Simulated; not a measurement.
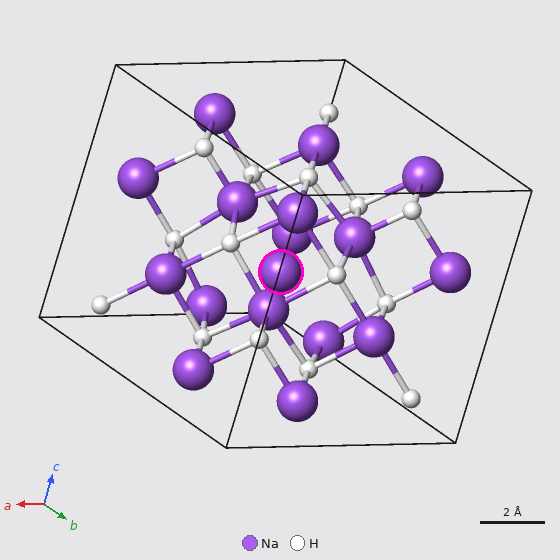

An orthographic ball-and-stick view of the structure, from a general direction. One supercell is framed, with atoms on its boundary repeated. The host is NaH, in a cell of 32 sites, and the cell is neutral. A ring marks the defect's site.

**Which defect is modelled here, and what are its neighbours?**

Sodium on a hydrogen site (an antisite). It has no bonds drawn to it.

The atoms were relaxed in the host's cell with DFT PBE, scalar-relativistic, plane waves, PAW.

The PBE relaxation behind this (32 atoms in its input) took 12 s of wall time on 4 threads of Arm Neoverse V1, with a peak memory of 0.79 GiB. The machine was shared with other jobs. The program was a development build.
